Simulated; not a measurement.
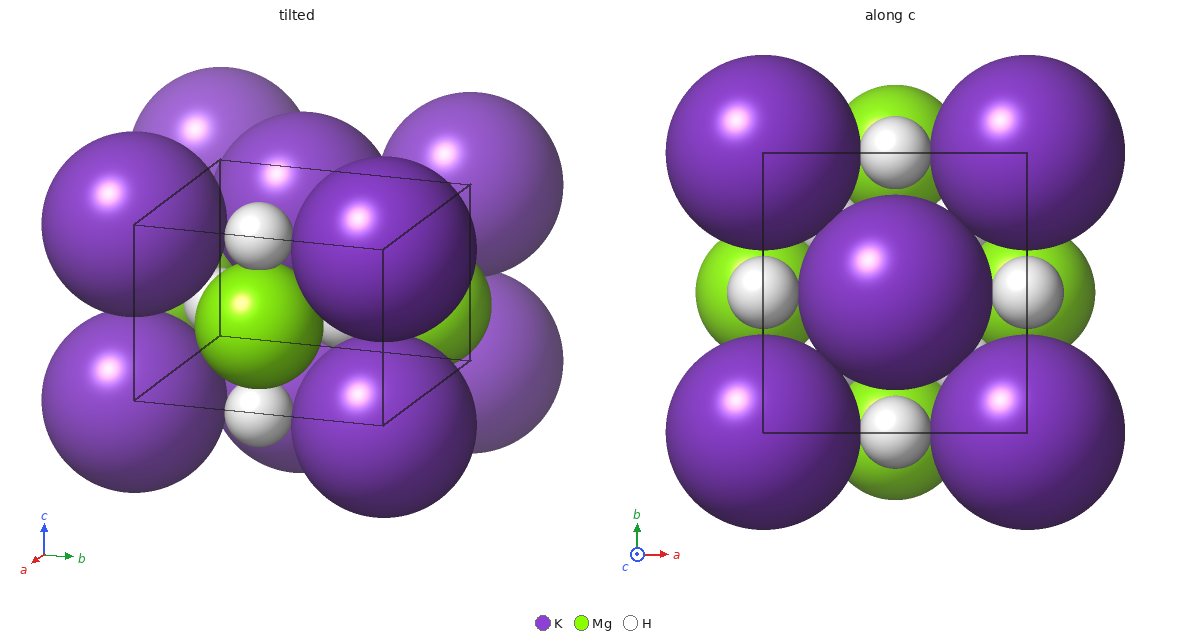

Crystal structure, space-filling style, seen slightly off an axis and along the c axis. The frame is the conventional unit cell; atoms at its boundary are shown with their periodic copies.

KMgH₃, space group Cmmm (No. 65), a = 5.483 Å, b = 5.808 Å, c = 3.992 Å, α = 90.00°, β = 90.00°, γ = 90.00°. Its origin is a structure based on an entry of the Crystallography Open Database. The cell was then strained or its atoms displaced on purpose. It was run through an electronic-structure code as a DFT input.

This one geometry was computed with an electronic-structure code (DFT, plane waves, PAW) at three levels of theory: HSE06, r2SCAN and PBE. It was relaxed with r2SCAN and then strained.

How does the band gap change with the level of theory?

PBE: a gap of 2.50 eV, indirect; r2SCAN: a gap of 3.16 eV, indirect; HSE06: a gap of 3.53 eV, indirect.

Collect the results in a table.

| level | cutoff (eV) | k-mesh of the run's cell | gap (eV) | pressure (GPa) |
| --- | --- | --- | --- | --- |
| HSE06 | 420 | 4×4×4 | 3.53 | 0.3 |
| r2SCAN | 500 | 6×6×6 | 3.16 | 0.1 |
| PBE | 420 | 6×6×6 | 2.50 | 0.9 |

Gaps are taken on the k-mesh, the band path or extra points of each run.

Wall-clock times with 5 atoms in the input: PBE single point, 1 s; r2SCAN single point, 2.2 s; HSE06 single point, 12 s. They ran on 4 threads of Arm Neoverse V2. This isn't a like-for-like benchmark. The hosts were shared with other jobs. The program was a development build.
